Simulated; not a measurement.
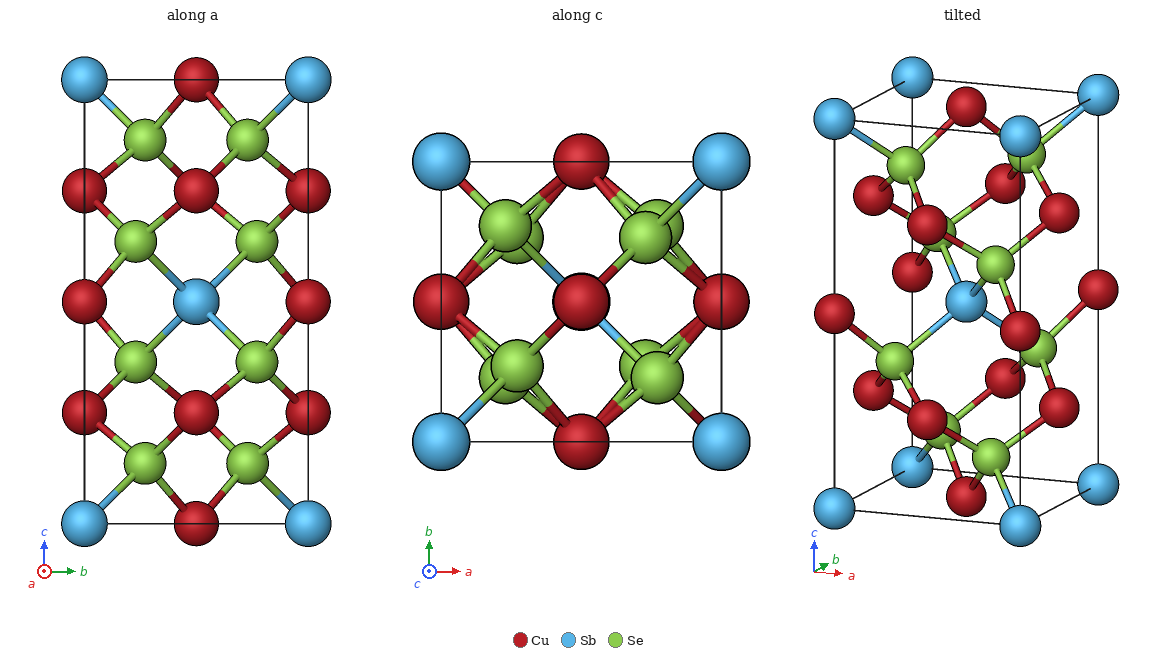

Structure drawing (ball-and-stick), viewed along the a axis, along the c axis and slightly off an axis. Thin lines show the conventional unit cell, with boundary atoms drawn in all their periodic places.

Read off the composition.

Answer. Cu3SbSe4. The cell holds 6 Cu, 2 Sb, 8 Se, counting shared atoms by their share.

What kind of lattice is this?

Answer. Body-centred tetragonal.

What surrounds each Sb atom?

Answer. Four Se in a tetrahedral arrangement.

What is Se bonded to?

Answer. Three Cu and one Sb in a distorted tetrahedral arrangement.

The cell started as a structure as deposited in the Crystallography Open Database. Atoms and cell were optimised with DFT, LDA, plane waves, PAW.

Cost: the LDA relaxation behind this (8 atoms in its input) needed 25 s of wall time on 4 threads of Intel Xeon 6975P-C (Granite Rapids), with a peak memory of 0.88 GiB. The host was shared with other jobs. The program was a development build.
